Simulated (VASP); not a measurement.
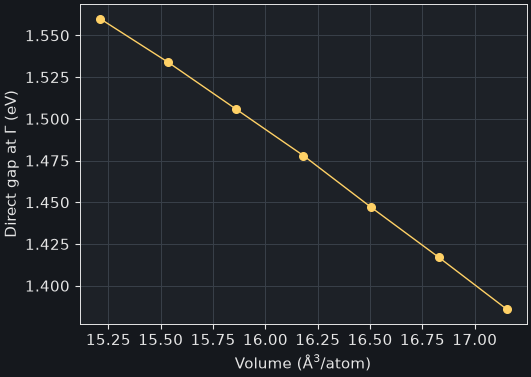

Direct gap at Γ.

System: LuBi2O4Cl, space group P4/mmm, 8 atoms in the cell. The cell is scaled at fixed shape and fractional positions. At 16.18 Å³/atom, a = 3.823 Å, c = 8.856 Å (tetragonal axes). Method: PBEsol, VASP PAW PBE potentials, release 64 (Bi_d, Lu, Cl, O), no spin polarisation, no spin-orbit coupling, 7×7×3 k mesh, 520 eV cutoff (VASP 6.6.1).

Q: How does this gap move from 15.21 Å³/atom to 17.15 Å³/atom?

A: Γ falls by 0.17 eV.

Q: What is the deformation potential dE/d ln V?

A: A straight line against ln V has a slope of −1.5 eV at Γ.

The values:
| volume | Γ (eV) |
| --- | --- |
| 15.21 Å³/atom | 1.56 |
| 15.53 Å³/atom | 1.53 |
| 15.86 Å³/atom | 1.51 |
| 16.18 Å³/atom | 1.48 |
| 16.50 Å³/atom | 1.45 |
| 16.83 Å³/atom | 1.42 |
| 17.15 Å³/atom | 1.39 |

The smallest gap over all k points computed is 1.40, 1.35, 1.30, 1.24, 1.19, 1.14 and 1.09 eV in turn; it lies up to 0.29 eV under the lowest value plotted. The PAW data sets were made with another functional. Spin-orbit coupling is left out, which matters for Bi and Lu. Semilocal functionals put the filled 4f levels of Lu too high. A mesh with an odd division misses points of the zone boundary, where a smaller gap can lie.

Wall times with 8 atoms in the input: PBEsol equation of state (6 runs), 76 s to 2.3 min each; PBEsol single point, 1.8 min. They ran on 2 MPI ranks of Intel Xeon Platinum 8488C (Sapphire Rapids). Launch command: `mpirun -np 2 vasp_std > vasp.out`. This isn't a like-for-like benchmark. The hosts were shared, so the times are rough.
